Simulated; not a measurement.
A series of calculations on MoS$_{2}$

### Relaxation

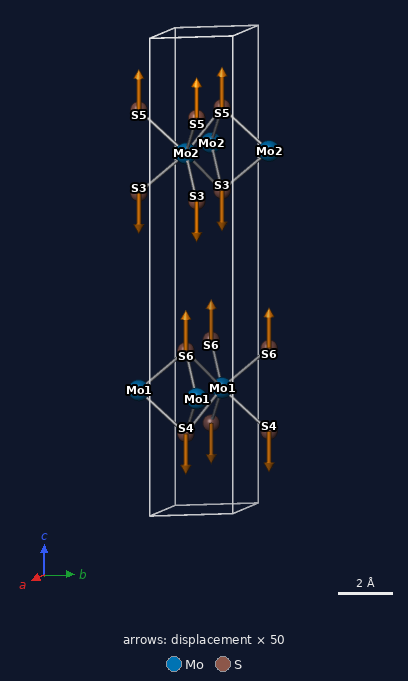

This is a relaxation of solid MoS$_{2}$ (built on the MoS2-type type). The starting structure is drawn; orange arrows show the displacements (the part carried along by the change of the cell is left out), magnified 50 times.

Style: ball-and-stick. Shown: the cell of the calculation, slightly off an axis.

Case: volume × 0.980.

Level of theory: DFT PBE, spin-orbit coupling, plane waves, PAW. Settings: plane-wave cutoff 420 eV; k-point mesh 8 × 8 × 2; occupations gaussian; smearing width 0.05 eV; spin-orbit; cell relaxed at fixed volume; force threshold 0.01 eV/Å; at most 40 steps.

Q: Which element moves most?

A: Sulfur: up to 0.031 Å, against 0.000 Å for molybdenum.

Q: What happened in the run?

A: The largest moves relative to the cell, 0.031 Å, are those of S3, S4, S5 and S6. S5 goes along +c. Mo stays in place. The drawn cell changes at constant volume: a = b 3.164 → 3.185 Å (+0.7 %), c 17.876 → 17.640 Å (−1.3 %). Some distances before and after: Mo1–S4 2.397 → 2.413 Å. The space group stays P6_3/mmc (No. 194). Over 3 accepted moves (4 points after the start) the energy falls by 3.2 meV per atom. Largest force component: 0.33 eV/Å at the start, 0.0006 eV/Å at the end. Pressure: 2.00 GPa at the start and −0.03 GPa at the end. At 1 point the geometry stayed and the basis and grid were re-selected for the new cell (energy shift of less than 0.05 meV per atom at most each time). The program noted that the starting moments weren't kept.

Limits of the set-up: without a dispersion correction the spacing of layers or molecules that only dispersion holds together is unreliable.

### Relaxation

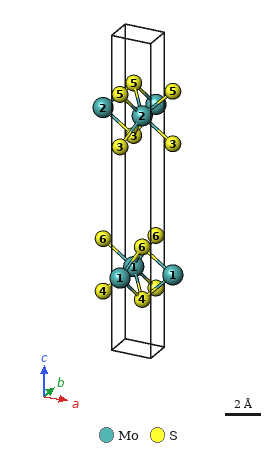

Starting structure of a crystal of MoS2 (built on the MoS2-type type). A ball-and-stick model of the cell of the calculation, seen slightly off an axis.

Case: volume × 1.070.

Computed with an electronic-structure code, DFT PBE, spin-orbit coupling, plane waves, PAW.

Input
```yaml
crystal:
  lattice:
    - [3.21509526, 0.0, 0.0]
    - [-1.60754763, 2.7843541707, 0.0]
    - [0.0, 0.0, 18.9049856534]
  atoms:
    - { symbol: Mo, position: [0.3333333333, 0.6666666667, 0.25], spin: 0.05, spin_axis: [0.0, 0.0, 1.0] }
    - { symbol: Mo, position: [0.6666666667, 0.3333333333, 0.75], spin: 0.05, spin_axis: [0.0, 0.0, 1.0] }
    - { symbol: S, position: [0.3333333333, 0.6666666667, 0.6665526345] }
    - { symbol: S, position: [0.6666666667, 0.3333333333, 0.1665526345] }
    - { symbol: S, position: [0.3333333333, 0.6666666667, 0.8334473655] }
    - { symbol: S, position: [0.6666666667, 0.3333333333, 0.3334473655] }
basis:
  ecutwfc: 420
  ecutrho_ratio: 4
kpoints:
  mp_grid: { grid: [8, 8, 2] }
hamiltonian:
  xc: pbe
scf:
  occupations: { method: gaussian, width: 0.05 }
output:
  forces: true
  stress: true
  eigenvalues: true
  populations: true
magnetization:
  noncollinear: true
  spin_orbit: true
relax:
  f_tol: 0.01
  max_steps: 40
  cell: { stress_tol: 0.1, fix: [volume] }
```

Command:
```bash
dft run input.yaml --threads 4 --pin off --max-ram 7168MiB --backend cpu --events-out ev --progress --plain --runs-dir out
```

**What does the optimiser find from here?**

The largest moves relative to the cell, 0.045 Å, are those of S3, S4, S5 and S6. S6 goes along −c. Mo stays in place. The drawn cell changes at constant volume: a = b 3.215 → 3.184 Å (−1.0 %), c 18.905 → 19.270 Å (+1.9 %). Near-neighbour distances that change, for instance: Mo1–S4 2.436 → 2.413 Å. The space group stays P6_3/mmc (No. 194). The energy falls by 6.3 meV per atom in 3 accepted moves (4 points after the start). The largest force component goes from 0.44 to 0.0023 eV/Å. The pressure goes from −2.51 to 0.01 GPa. The SCF was repeated once at an unchanged geometry on a basis and grid sized afresh for the cell, which shifted the energy by less than 0.05 meV per atom at most. The program noted that the starting moments weren't kept.

After the run, drawn alike:

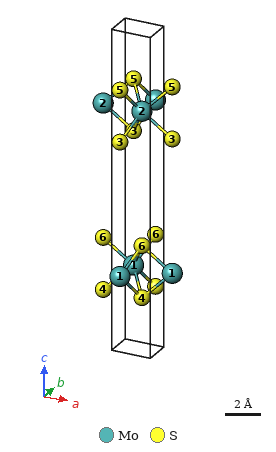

Limits of the set-up: without a dispersion correction the spacing of layers or molecules that only dispersion holds together is unreliable.

### A change

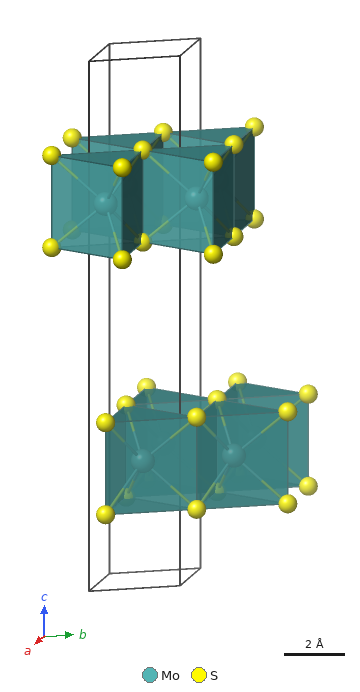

The starting point is a crystal of MoS₂ (built on the MoS2-type type). A polyhedral model of the cell of the calculation, repeated 2 × 2 × 1 with one cell outlined, seen slightly off an axis.

Theory: DFT PBE, spin-orbit coupling, plane waves, PAW. Settings: plane-wave cutoff 420 eV; k-point mesh 8 × 8 × 2; occupations gaussian; smearing width 0.05 eV; spin-orbit.

Now this is done to it. The cell is strained by +2.0 % along c and none across it (volume +2.0 %), the atoms keeping their fractional coordinates. No relaxation follows.

Predict the response.

Near-neighbour distances before and after: Mo–S 2.413 → 2.434 Å. The space group stays P6_3/mmc (No. 194). It costs 6.0 meV per atom. The pressure goes from −0.1 to −2.0 GPa. The principal stresses (compression positive) are −3.6 GPa along c and −1.2 GPa across it. The largest forces, 0.56 eV/Å, act on 4 S atoms of the calculation's cell.

The changed structure in the same view:

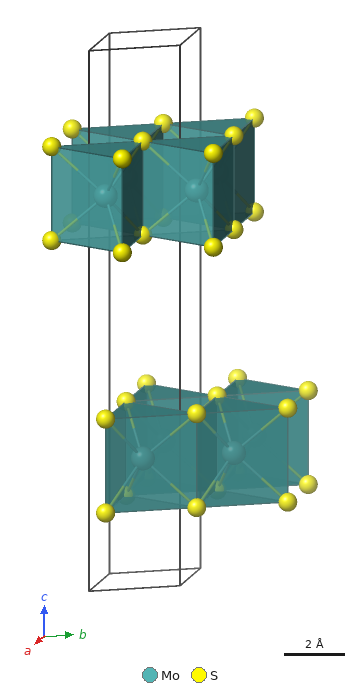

Limits of the set-up: without a dispersion correction the spacing of layers or molecules that only dispersion holds together is unreliable.

### Distortion

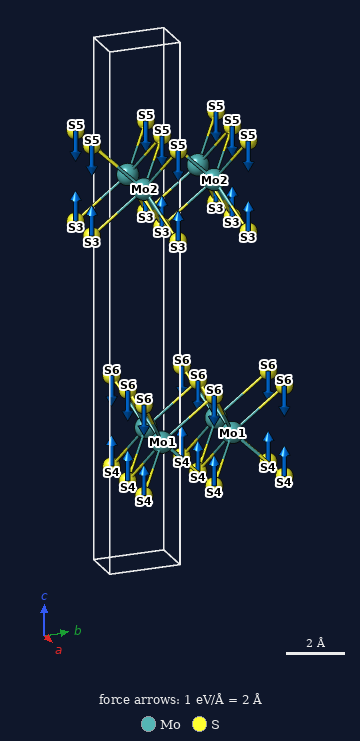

A changed version of a crystal of MoS₂ (built on the MoS2-type type), with the computed forces as blue arrows. Besides, the cell is strained by +2.0 % along c and none across it (volume +2.0 %). The picture is a ball-and-stick view of the cell of the calculation, repeated 2 × 2 × 1 with one cell outlined, seen slightly off an axis.

The calculation used DFT PBE, spin-orbit coupling, plane waves, PAW. Set-up: plane-wave cutoff 420 eV; k-point mesh 8 × 8 × 2; occupations gaussian; smearing width 0.05 eV; spin-orbit.

Where do the forces point?

The atoms keep their fractional coordinates. No relaxation follows. It costs 6.0 meV per atom. The pressure goes from −0.1 to −2.0 GPa. The principal stresses (compression positive) are −3.6 GPa along c and −1.2 GPa across it. The largest forces, 0.56 eV/Å, act on S3, S4, S5 and S6; on S3 it points along +c. Among the bonded contacts that change: Mo–S 2.413 → 2.434 Å. The space group stays P6_3/mmc (No. 194).

Limits of the set-up: without a dispersion correction the spacing of layers or molecules that only dispersion holds together is unreliable.

Wall time of the runs with 6 atoms in the input: PBE single point with spin-orbit coupling, 38 s; PBE fixed-volume relaxation with spin-orbit coupling (3 runs), 1.9 to 2 min each. They ran on 4 threads of Arm Neoverse V1. Each time covers all that its run computed. The hosts were shared, so the times are rough. The program was a development build.
